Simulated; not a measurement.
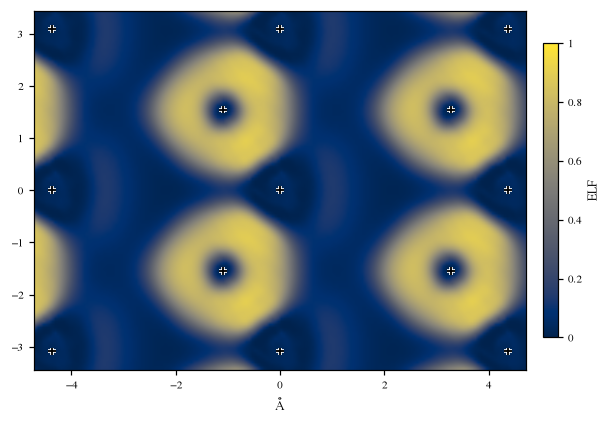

The ELF on a plane through atoms (crosses mark nuclei in the plane).

These are results of DFT, r2SCAN, plane waves, PAW, not measurements.

Candidates:
A. AlN, a = 4.37 Å, b = 4.37 Å, c = 4.37 Å, α = 90.00°, β = 90.00°, γ = 90.00°. Space group F-43m; a cell that goes back to a database of computed crystals (as listed there, or changed since), not necessarily the ambient phase; started from the database structure prototype, which need not be the ambient phase.
B. TiO2, a = 3.78 Å, b = 3.78 Å, c = 9.58 Å, α = 90.00°, β = 90.00°, γ = 90.00°. Space group I4₁/amd; started from the anatase prototype, which need not be the ambient phase; computed without spin polarisation.
C. GaP, a = 5.45 Å, b = 5.45 Å, c = 5.45 Å, α = 90.00°, β = 90.00°, γ = 90.00°. Space group F-43m; started from the zincblende prototype, which need not be the ambient phase.

Q: Which candidate gave the map?

A: Candidate A: AlN on the (011) plane of the conventional cell, which holds Al and N. Al–N (1.89 Å): the ELF peaks at about 0.90 between the atoms: a polar covalent bond.

Wall times: r2SCAN single point (2 runs, 2 atoms), 0.84 to 1.5 s each on 2 to 4 threads; r2SCAN relaxation (6 atoms), 12 s on 8 threads. They ran on Intel Xeon 6975P-C (Granite Rapids) or Intel Xeon Platinum 8488C (Sapphire Rapids). The times give a sense of scale, and aren't a controlled comparison. The hosts were shared, so the times are rough. The program was a development build.
